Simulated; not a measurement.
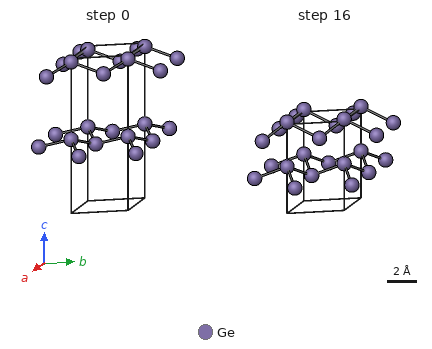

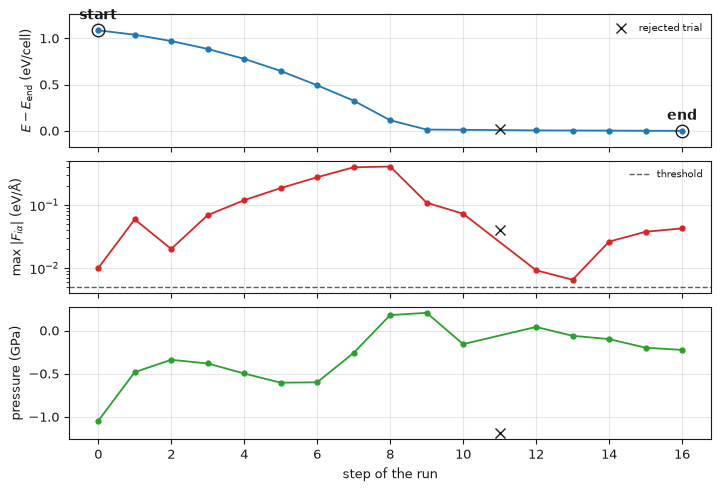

First and last geometry of a relaxation of a crystal of Ge (set up in P6_3mc), with the history of the run. Style: ball-and-stick. Shown: the cell of the calculation, slightly off an axis.

The calculation used DFT PBE+D3(BJ), scalar-relativistic, plane waves, PAW.

The input:
```yaml
crystal:
  lattice:
    - [4.0504045371, 0.0, 0.0]
    - [-2.0252022686, 3.5077532247, 0.0]
    - [0.0, 0.0, 10.993359]
  atoms:
    - { symbol: Ge, position: [0.0, 0.0, 0.977452] }
    - { symbol: Ge, position: [0.0, 0.0, 0.477452] }
    - { symbol: Ge, position: [0.33333333, 0.66666667, 0.914848] }
    - { symbol: Ge, position: [0.66666667, 0.33333333, 0.414848] }
basis:
  ecutwfc: 420
kpoints:
  mp_grid: { grid: [12, 12, 4] }
hamiltonian:
  xc: pbe
  dispersion: d3bj
scf:
  occupations: { method: gaussian, width: 0.1 }
output:
  forces: true
  stress: true
  eigenvalues: true
relax:
  adjacent_minimum: "off"
  f_tol: 0.005
  max_steps: 80
  cell: { stress_tol: 0.05 }
```

Command:
```bash
dft run input.yaml --threads 1 --pin off --max-ram 2560MiB --backend cpu --events-out ev --progress --plain --runs-dir out
```

Question: Did the run converge, and what did it change?

Answer: The run was cut off at its time limit before the relaxation converged, so the last structure is only a point on the way. The largest moves relative to the cell, 0.30 Å, are those of Ge1, Ge2, Ge3 and Ge4. Ge1 goes along +c. The volume changes by −42.3 %, with a = b 4.050 → 4.056 Å (+0.1 %), c 10.993 → 6.324 Å (−42.5 %). Some distances before and after: Ge1–Ge3 2.438 → 2.545 Å. Bond angles that change, for instance: Ge3–Ge1–Ge3 112.4° → 105.7°. The space group stays P6_3mc (No. 186). Over 15 accepted moves (16 points after the start) the energy falls by 1.087 eV per cell of the calculation. The largest force component goes from 0.01 to 0.043 eV/Å. Pressure: −1.05 GPa at the start and −0.22 GPa at the end. The line search rejected the trial step at point 11 of the run, counted from 0. The run took 7.6 min on 1 thread of AMD EPYC 7R43 64-Core Processor (Zen 3), on a shared host, peak memory 0.56 GiB.
